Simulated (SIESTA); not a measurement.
# Energy of MnH₂O₂ along an even scaling of the cell

System: MnH₂O₂ (5 atoms in the cell).
Method: Kohn-Sham DFT of a periodic cell, PBEsol, PseudoDojo 0.4 standard, converted to PSML, spin-polarised (SIESTA 5.4.2).

The 7 runs differ only in the geometry, by an even scaling of the cell at fixed fractional positions. The structure derives from an entry of the Crystallography Open Database.

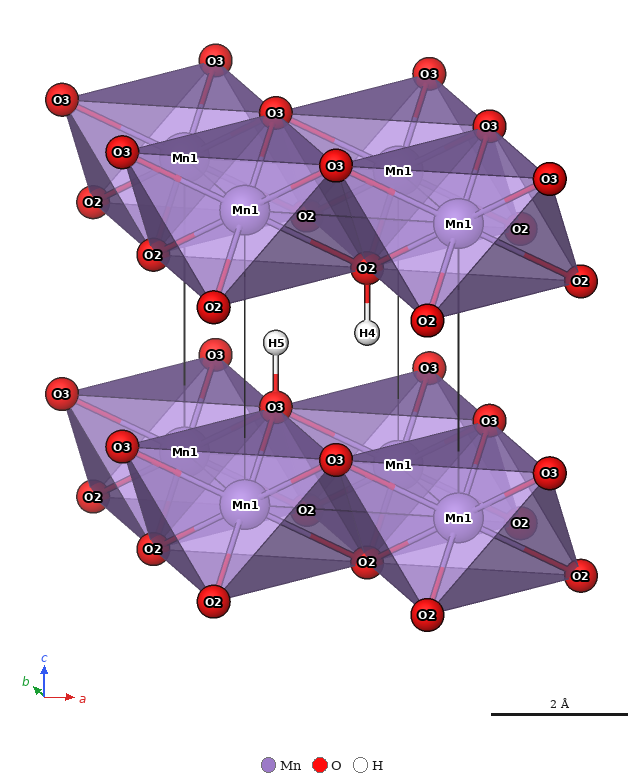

Figure 1. The structure of run 4 (polyhedral view of the cell of the calculation, seen slightly off an axis; polyhedra are completed across the faces of the cell; atoms are numbered from 1 in the order of the input). An atom can appear more than once, as a periodic image.

## Input of run 4
```
SystemName                      Pyrochroite
SystemLabel                     MnH2O2
NumberOfSpecies                 3
NumberOfAtoms                   5
%block ChemicalSpeciesLabel
  1  25 Mn
  2   8 O
  3   1 H
%endblock ChemicalSpeciesLabel

LatticeConstant                 1.0 Ang
%block LatticeVectors
     3.2500000000     0.0000000000     0.0000000000
    -1.6250000000     2.8145825623     0.0000000000
     0.0000000000     0.0000000000     4.4800000000
%endblock LatticeVectors
AtomicCoordinatesFormat         Fractional
%block AtomicCoordinatesAndAtomicSpecies
     0.0000000000     0.0000000000     0.0000000000  1  Mn
     0.6666666667     0.3333333333     0.7740000000  2  O
     0.3333333333     0.6666666667     0.2260000000  2  O
     0.6666666667     0.3333333333     0.5540000000  3  H
     0.3333333333     0.6666666667     0.4460000000  3  H
%endblock AtomicCoordinatesAndAtomicSpecies

%block kgrid.MonkhorstPack
    7   0   0  0.0
    0   7   0  0.0
    0   0   4  0.0
%endblock kgrid.MonkhorstPack
XC.Functional                   GGA
XC.Authors                      PBEsol
PAO.BasisSize                   DZP
PAO.EnergyShift                 0.003 Ry
Mesh.Cutoff                     800 Ry
Spin                            polarized
%block DM.InitSpin
    1   4.000
    2   0.000
    3   0.000
    4   0.000
    5   0.000
%endblock DM.InitSpin
OccupationFunction              FD
ElectronicTemperature           0.05 eV
MaxSCFIterations                200
SCF.MustConverge                false
SCF.Mixer.Method                Pulay
SCF.Mixer.Weight                0.1
SCF.Mixer.History               10
SCF.DM.Tolerance                5.0e-05
SCF.H.Tolerance                 1.0e-03 eV
WriteForces                     true
Charge.Mulliken                 end
%block PAO.Basis
  Mn 5
  n=3 0 2
    2.738 0.000
  n=4 0 2
    7.595 0.000
  n=3 1 2
    3.070 0.000
  n=4 1 1
    7.595
  n=3 2 2
    5.098 0.000
%endblock PAO.Basis
```

Command:
```bash
siesta MnH2O2.fdf > MnH2O2.out 2>&1
```

Run 3 differs from it as follows:
```diff
-     3.2500000000     0.0000000000     0.0000000000
-    -1.6250000000     2.8145825623     0.0000000000
-     0.0000000000     0.0000000000     4.4800000000
+     3.2281872622     0.0000000000     0.0000000000
+    -1.6140936311     2.7956921773     0.0000000000
+     0.0000000000     0.0000000000     4.4499319799
```

## Results, with one run withheld

```tsv
run	volume per atom (Å³)	free energy per atom, from the lowest run given (meV)	pressure (GPa)	gap on the mesh (eV)
1	7.704	46.97	18.37	0.26
2	7.868	30.31	14.27	0.26
3	8.032	?	?	?
4	8.196	8.66	7.12	0.28
5	8.360	2.95	4.11	0.29
6	8.524	0.13	1.43	0.30
7	8.688	0.00	−1.15	0.31
```

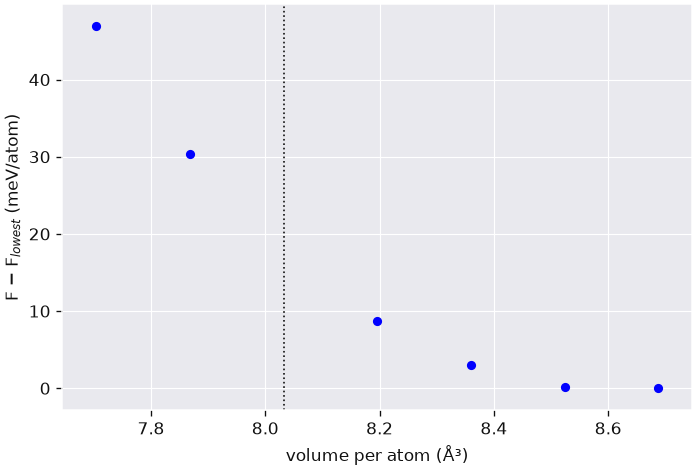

Figure 2. Free energy per atom of the runs given; the dotted line marks run 3.

What should run 3 give?

A cubic polynomial in V^(−2/3) (the Birch–Murnaghan form), fitted to the 6 runs given, misses them by at most 0.02 meV per atom. With x = V^(−2/3) − 0.24570 Å⁻², it reads F = 8.0187 + 2145.1 x + 1.4009e+05 x² + 1.2391e+05 x³ (meV per atom). At run 3 it gives 17.67 meV per atom, and the run itself gives 17.66. The slope of the fit gives a pressure −dF/dV of 10.51 GPa there, and the run prints 10.53 GPa. The fit has its minimum at 8.615 Å³ per atom, where V d²F/dV² gives 128 GPa. Cell shape and fractional positions are held, so this is the stiffness under even scaling; the relaxed bulk modulus wasn't computed and can be far lower in a crystal of layers, chains or molecules like this one. The gap on the mesh goes, without turning, from 0.26 eV in run 1 to 0.31 eV in run 7; run 3 has 0.27 eV. These are gaps of this functional on this mesh, which can miss the band edges; they aren't the measured gap.

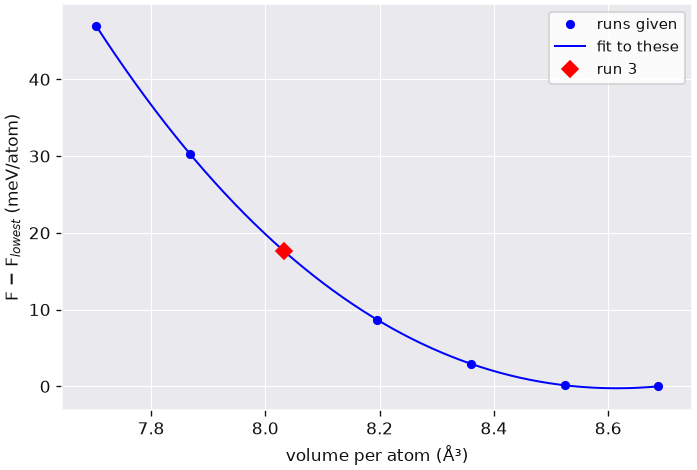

Figure 3. The fit and the withheld run.

## Some lines of the output (run 3)
```
[...]
outcell: Cell volume (Ang**3)        :     40.1607
stepf: Fermi-Dirac step function
siesta: Etot    =     -3883.854399
siesta: FreeEng =     -3883.867236
        iscf     Eharris(eV)        E_KS(eV)     FreeEng(eV)     dDmax    Ef(eV) dHmax(eV)
siesta: E_KS(eV) =            -3888.7292
siesta: E_KS - E_eggbox =     -3888.7292
siesta: Etot    =     -3888.729218
siesta: FreeEng =     -3888.729549
siesta:         Fermi =      -3.779559
siesta: Cell volume =         40.160716 Ang**3
    Orbital volume contribution        =           2.338652 eV
```

Notes: Points of doubt noted for this run: mulliken charges mean little with such far-reaching orbitals. Semilocal DFT without U tends to delocalise the d electrons of such compounds and to underestimate the gap. With a small basis of atomic orbitals these values can differ much from converged plane-wave results.

Time and hardware: 7 timed runs behind this (PBEsol single point; inputs of 5 atoms) needed 70 to 79 s of wall time each (median 75 s), on one thread of Arm Neoverse V2. The hosts were shared, so the times are rough.
